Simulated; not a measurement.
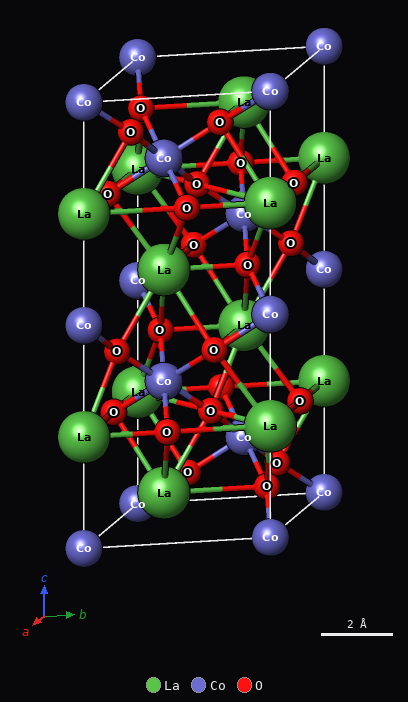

The input geometry (ball-and-stick view of the cell 3 times as large as that of the calculation, set on its symmetry axes, seen slightly off an axis). An atom can appear more than once, as a periodic image.

## Single-point calculation, with input and output: LaCoO$_{3}$ (part 1 of 2)

- system: LaCoO$_{3}$ (10 atoms in the cell)
- method: DFT PBE, scalar-relativistic, plane waves, PAW, spin-polarised

The structure derives from an entry of the Crystallography Open Database. Figures and captions count atoms from 1; the log counts them from 0 in places.

## Log
```
La: projections on atomic orbitals take those of the free atom [Kr 4d10] 4f0 5s2 5p6 5d1 6s2, of charge +0.00 (hamiltonian.pseudopotentials.projection_atoms); the dataset's partial waves leave at most 1.9e-5 of an orbital's norm unspanned inside its sphere
Engine: dft, aarch64-unknown-linux-gnu
Pseudopotentials: kind: paw
Pseudopotential: La, paw, valence charge 11, recommended cutoff 420 eV (normal), La.paw
Pseudopotential: Co, paw, valence charge 17, recommended cutoff 420 eV (normal), Co.paw
Pseudopotential: O, paw, valence charge 6, recommended cutoff 420 eV (normal), O.paw
Functional definition: PBE
  parameter kappa = 0.804
  parameter beta = 0.06672455060314922
  exchange = pbe_x(kappa = kappa, mu = beta*pi^2/3)
  correlation = pbe_c(beta = beta)
Crystal: 10 atoms, lattice volume = 111.276 Å³
Basis set: ecut = 420 eV, 2157 PW (Γ), exchange–correlation on 72×72×72 points (8 copies of the dense FFT grid, shifted against one another)
Bands: 60, of which v1, the nominal top of the filled ones, is band 46 counted from 1 (45 counted from 0)
Symmetry: 12 space group operations
Space group: R-3c (ITA 167), of the structure as read, at distance tolerance 4.8e-5 Å
Magnetic group: BNS 167.103 (UNI 1333), of the structure as read, at distance tolerance 4.8e-5 Å
k-points: 32 of 216
Non-local potential: La, projectors of the file, l = 0: 3, l = 1: 2, l = 2: 2, l = 3: 3
Non-local potential: Co, projectors of the file, l = 0: 3, l = 1: 2, l = 2: 3, l = 3: 1
Non-local potential: O, projectors of the file, l = 0: 2, l = 1: 2, l = 2: 1
PAW form: soft (Blöchl's): semilocal exchange-correlation on the pseudo side does not see the compensation charge
PAW one-centre angular grid: La, 590 points (default); XC on 64 Gauss nodes
PAW one-centre angular grid: Co, 590 points (default); XC on 64 Gauss nodes
PAW one-centre angular grid: O, 110 points (default); XC on 64 Gauss nodes
Initial density: superposition of atomic densities (chi_scale 0.1, normalization cell, long waves kept (reshape's long-wave potential 0.00 eV rms))
Starting moments: Σ|m| = 8 μB on 2 of 10 sites
Initial wavefunctions: pseudopotential atomic-orbital guess
Functional: x = pbe(κ = 0.804, μ = 0.2195149727645171), c = pbe(β = 0.06672455060314922)
SCF iter   1: F=—  HF=-26163.584550 eV  |F-HF|=—  |Δ(HF+E_count)|=         —  Δρ=1.53e-1 (↑7.18e-2 ↓1.53e-1)  dr2=1.07e1  dr2_m=1.12e1  M=4.312 μB ∫|m|=4.384 μB  β_m=0.30  ethr=3.10e-3  ⟨swp⟩=3.2  Hψ=13449  notcnv=0
preconditioner: auto → Kerker (q_TF=auto, 2.643 Å⁻¹)  [metal: Δε(μ)=0.007 eV  Ē_g=9.861 eV  σ=0.100 eV  W_gap=0.04  n_scr=26 (ndim 8)  ℏωp=29.9 eV  f_vac=0.000  D(μ)=10.42/eV (n_scr^D=136)]
spin=Collinear: Kerker preconditioning applied to the charge; magnetization (m = ρ↑ − ρ↓) channel mixes plain (no charge-response kernel on spin).
SCF iter   2: F=—  HF=-26163.307411 eV  |F-HF|=—  |Δ(HF+E_count)|=   2.77e-1  Δρ=6.52e-2 (↑6.52e-2 ↓4.11e-2)  dr2=1.66e0  dr2_m=2.40e0  M=5.128 μB ∫|m|=5.167 μB  β_m=0.30  ethr=3.10e-3  ⟨swp⟩=2.7  Hψ=7201  notcnv=0  defer=425
SCF iter   3: F=—  HF=-26163.577958 eV  |F-HF|=—  |Δ(HF+E_count)|=   2.71e-1  Δρ=5.14e-2 (↑5.14e-2 ↓5.11e-2)  dr2=6.80e-1  dr2_m=2.42e0  M=4.644 μB ∫|m|=4.711 μB  β_m=0.30  ethr=1.81e-3  ⟨swp⟩=2.1  Hψ=4700  notcnv=0  defer=444
SCF iter   4: F=—  HF=-26163.840713 eV  |F-HF|=—  |Δ(HF+E_count)|=   2.63e-1  Δρ=4.01e-2 (↑4.01e-2 ↓3.39e-2)  dr2=1.23e-1  dr2_m=1.38e0  M=4.544 μB ∫|m|=4.622 μB  β_m=0.30  ethr=7.40e-4  ⟨swp⟩=3.5  Hψ=7966  notcnv=0  defer=452
SCF iter   5: F=—  HF=-26163.963831 eV  |F-HF|=—  |Δ(HF+E_count)|=   1.23e-1  Δρ=4.16e-2 (↑3.76e-2 ↓4.16e-2)  dr2=1.74e-2  dr2_m=1.60e0  M=4.036 μB ∫|m|=4.190 μB  β_m=0.30  ethr=1.34e-4  ⟨swp⟩=2.7  Hψ=6708  notcnv=0  defer=494
SCF iter   6: F=—  HF=-26164.086915 eV  |F-HF|=—  |Δ(HF+E_count)|=   1.23e-1  Δρ=3.67e-2 (↑3.38e-2 ↓3.67e-2)  dr2=1.42e-2  dr2_m=1.27e0  M=3.794 μB ∫|m|=3.978 μB  β_m=0.30  ethr=1.89e-5  ⟨swp⟩=2.2  Hψ=6382  notcnv=0  defer=491
SCF iter   7: F=—  HF=-26164.175646 eV  |F-HF|=—  |Δ(HF+E_count)|=   8.87e-2  Δρ=2.72e-2 (↑2.71e-2 ↓2.72e-2)  dr2=1.71e-3  dr2_m=7.51e-1  M=3.756 μB ∫|m|=3.925 μB  β_m=0.30  ethr=1.54e-5  ⟨swp⟩=2.0  Hψ=6201  notcnv=0  defer=490
SCF iter   8: F=—  HF=-26164.224985 eV  |F-HF|=—  |Δ(HF+E_count)|=   4.93e-2  Δρ=2.33e-2 (↑2.07e-2 ↓2.33e-2)  dr2=9.14e-3  dr2_m=4.93e-1  M=3.695 μB ∫|m|=3.855 μB  β_m=0.30  ethr=1.86e-6  ⟨swp⟩=2.1  Hψ=6372  notcnv=0  defer=490
SCF iter   9: F=—  HF=-26164.256453 eV  |F-HF|=—  |Δ(HF+E_count)|=   3.15e-2  Δρ=2.02e-2 (↑1.83e-2 ↓2.02e-2)  dr2=6.57e-3  dr2_m=3.77e-1  M=3.579 μB ∫|m|=3.745 μB  β_m=0.30  ethr=1.86e-6  ⟨swp⟩=2.0  Hψ=6247  notcnv=0  defer=490
Mixer restart at iter 9: flushing history
spin-set hold released at iteration 9 (site moments contracting): the magnetisation degrees of freedom join the quasi-Newton model from the next iteration; the mixer history was flushed
SCF iter  10: F=—  HF=-26164.280540 eV  |F-HF|=—  |Δ(HF+E_count)|=   2.41e-2  Δρ=1.79e-2 (↑1.73e-2 ↓1.79e-2)  dr2=3.03e-3  dr2_m=3.16e-1  M=3.446 μB ∫|m|=3.623 μB  β_m=0.22  ethr=1.86e-6  ⟨swp⟩=2.1  Hψ=6030  notcnv=0  defer=490
SCF iter  11: F=—  HF=-26164.350492 eV  |F-HF|=—  |Δ(HF+E_count)|=   7.00e-2  Δρ=1.51e-2 (↑8.67e-3 ↓1.51e-2)  dr2=4.37e-2  dr2_m=1.41e-1  M=3.043 μB ∫|m|=3.236 μB  β_m=0.32  ethr=1.86e-6  ⟨swp⟩=2.5  Hψ=7472  notcnv=0  defer=487
SCF iter  12: F=—  HF=-26164.374225 eV  |F-HF|=—  |Δ(HF+E_count)|=   2.37e-2  Δρ=3.03e-3 (↑2.24e-3 ↓3.03e-3)  dr2=6.71e-3  dr2_m=3.63e-3  M=2.563 μB ∫|m|=2.750 μB  β_m=0.45  ethr=1.86e-6  ⟨swp⟩=2.5  Hψ=7761  notcnv=0  defer=483
SCF iter  13: F=—  HF=-26164.376000 eV  |F-HF|=—  |Δ(HF+E_count)|=   1.78e-3  Δρ=1.32e-3 (↑1.12e-3 ↓1.32e-3)  dr2=5.13e-4  dr2_m=1.16e-3  M=2.596 μB ∫|m|=2.774 μB  β_m=0.73  ethr=1.86e-6  ⟨swp⟩=2.0  Hψ=6085  notcnv=0  defer=483
SCF iter  14: F=—  HF=-26164.378041 eV  |F-HF|=—  |Δ(HF+E_count)|=   2.04e-3  Δρ=6.78e-4 (↑4.80e-4 ↓6.78e-4)  dr2=6.01e-5  dr2_m=3.08e-4  M=2.635 μB ∫|m|=2.801 μB  β_m=0.86  ethr=5.57e-7  ⟨swp⟩=2.3  Hψ=6316  notcnv=0  defer=483
SCF iter  15: F=—  HF=-26164.378871 eV  |F-HF|=—  |Δ(HF+E_count)|=   8.30e-4  Δρ=5.65e-4 (↑4.99e-4 ↓5.65e-4)  dr2=3.59e-5  dr2_m=2.61e-4  M=2.589 μB ∫|m|=2.754 μB  β_m=0.85  ethr=6.54e-8  ⟨swp⟩=2.5  Hψ=6589  notcnv=0  defer=483
SCF iter  16: F=—  HF=-26164.379124 eV  |F-HF|=—  |Δ(HF+E_count)|=   2.53e-4  Δρ=4.15e-4 (↑3.53e-4 ↓4.15e-4)  dr2=7.66e-6  dr2_m=1.43e-4  M=2.542 μB ∫|m|=2.708 μB  β_m=0.87  ethr=3.90e-8  ⟨swp⟩=2.2  Hψ=6345  notcnv=0  defer=483
SCF iter  17: F=—  HF=-26164.379195 eV  |F-HF|=—  |Δ(HF+E_count)|=   7.17e-5  Δρ=3.07e-4 (↑3.03e-4 ↓3.07e-4)  dr2=5.70e-6  dr2_m=8.97e-5  M=2.519 μB ∫|m|=2.686 μB  β_m=0.94  ethr=8.33e-9  ⟨swp⟩=2.0  Hψ=6375  notcnv=0  defer=483
SCF iter  18: F=—  HF=-26164.379371 eV  |F-HF|=—  |Δ(HF+E_count)|=   1.76e-4  Δρ=1.79e-4 (↑1.29e-4 ↓1.79e-4)  dr2=3.41e-6  dr2_m=2.13e-5  M=2.461 μB ∫|m|=2.629 μB  β_m=0.97  ethr=6.19e-9  ⟨swp⟩=3.0  Hψ=7774  notcnv=0  defer=483
SCF iter  19: F=—  HF=-26164.379405 eV  |F-HF|=—  |Δ(HF+E_count)|=   3.38e-5  Δρ=4.16e-5 (↑2.83e-5 ↓4.16e-5)  dr2=2.84e-6  dr2_m=3.76e-7  M=2.409 μB ∫|m|=2.578 μB  β_m=0.98  ethr=3.70e-9  ⟨swp⟩=3.0  Hψ=8431  notcnv=0  defer=483
SCF iter  20: F=—  HF=-26164.379405 eV  |F-HF|=—  |Δ(HF+E_count)|=   3.14e-7  Δρ=1.95e-5 (↑1.62e-5 ↓1.95e-5)  dr2=5.30e-7  dr2_m=5.53e-8  M=2.407 μB ∫|m|=2.576 μB  β_m=0.91  ethr=3.09e-9  ⟨swp⟩=2.0  Hψ=6058  notcnv=0  defer=483
iter 21 did not close the SCF: its close was put off for a magnetic moment that had not settled (scf_convergence_deferred on its scf_iter line)
SCF iter  21: F=-26164.379405 eV  HF=-26164.379405 eV  |F-HF|=3.94e-8  |Δ(HF+E_count)|=   2.89e-8  Δρ=1.21e-5 (↑5.35e-6 ↓1.21e-5)  dr2=6.96e-8  dr2_m=5.74e-8  M=2.406 μB ∫|m|=2.575 μB  β_m=0.94  ethr=1.09e-10  ⟨swp⟩=12.3  Hψ=20885  notcnv=0
iter 22 met the thresholds in force, and the SCF goes on: an eigenvalue changes by 1.33 meV, over its tolerance of 0.50 meV (output.eigenvalues, Limitations)
SCF iter  22: F=-26164.379405 eV  HF=-26164.379405 eV  |F-HF|=9.56e-8  |Δ(HF+E_count)|=   3.43e-8  Δρ=5.96e-6 (↑5.53e-6 ↓5.96e-6)  dr2=9.72e-8  dr2_m=3.21e-9  M=2.407 μB ∫|m|=2.576 μB  β_m=0.82  ethr=7.57e-11  ⟨swp⟩=2.6  Hψ=13352  notcnv=0
SCF iter  23: F=-26164.379405 eV  HF=-26164.379405 eV  |F-HF|=1.94e-9  |Δ(HF+E_count)|=   9.26e-9  Δρ=1.48e-6 (↑1.05e-6 ↓1.48e-6)  dr2=3.12e-9  dr2_m=5.35e-10  M=2.408 μB ∫|m|=2.576 μB  ethr=7.57e-11  ⟨swp⟩=3.0  Hψ=11027  notcnv=0
SCF 1 converged in 23 iterations: F = -26164.379405 eV  dr2 = 3.12e-9
  greatest PAW one-centre occupation: 1.001 electrons in one spin orbital (limit 2), on the Co atom at site 2 (counted from 0), in its partial waves of l = 1
```

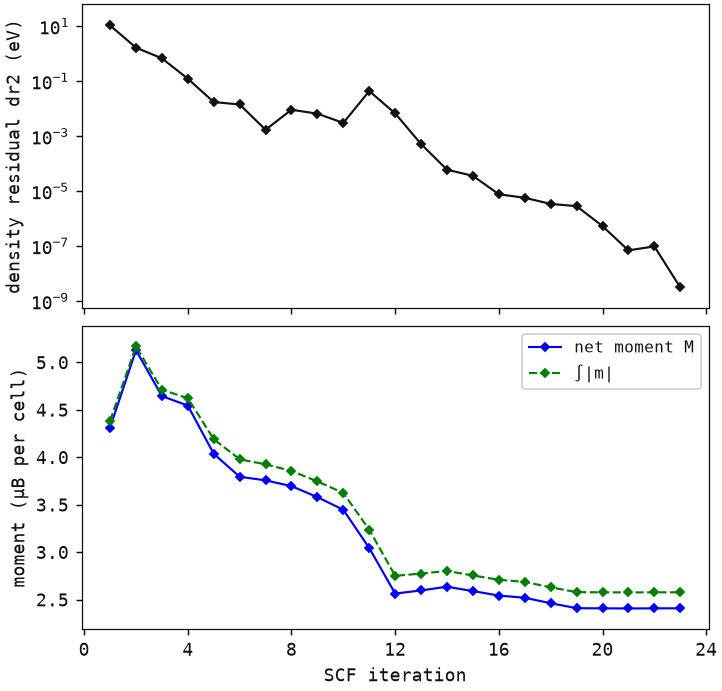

Convergence of the self-consistent field: density residual dr2 and magnetic moment against the SCF iteration. The residual falls unevenly and jumps up by a factor of two or more 2 times on the way down. The net moment goes from 4.3 to 2.4 μB per cell, with excursions between 2.4 and 5.1 on the way.

```
SCF converged after 23 iterations
an eigenvalue changed by more than its tolerance at an iteration that met the thresholds in force, so the SCF went on 1 time: the last check found none over its tolerance
Magnetization: 2.4077 μB (47.2039 up, 44.7961 down)
Absolute magnetization: 2.5876 μB (∫|ρ↑−ρ↓|, with the PAW one-centre terms)
Spin contamination: 0.0589 ħ² per cell (⟨S²⟩ above its minimum at these occupations)
Per-site moments (μB) at R_I (Å): [(0.0036542554154167634, 1.0048545212066393), (0.0036542554154168306, 1.0048545212066393), (1.028395378513028, 0.7961122634696203), (1.0283953785130275, 0.7961122634696205), (0.030409950560631626, 0.7961122634696204), (0.030409950560631418, 0.7961122634696203), (0.03040995056063142, 0.7961122634696203), (0.030409950560631557, 0.7961122634696204), (0.03040995056063144, 0.7961122634696205), (0.030409950560631574, 0.7961122634696205)]
Free energy (F): -26164.379405 eV
Harris-Foulkes:  -26164.379405 eV  (|F-HF|=1.94e-9)
Internal energy: -26164.335191 eV  (E = F + TS)
E sigma→0 (E₀):  -26164.357298 eV
Entropy (-TS):   -0.044214 eV (-4.421 meV/atom)
Fermi energy:    13.894869 eV
```

Run time: the PBE single point behind this (10 atoms in its input) took 11 s (wall time) on 8 threads of Arm Neoverse V1, with a peak memory of 0.89 GiB. Command: `dft run input.yaml --threads 8 --pin off --max-ram 14336MiB --backend cpu --events-out ev --progress --plain --runs-dir out`. The host was shared, and the program was a development build.
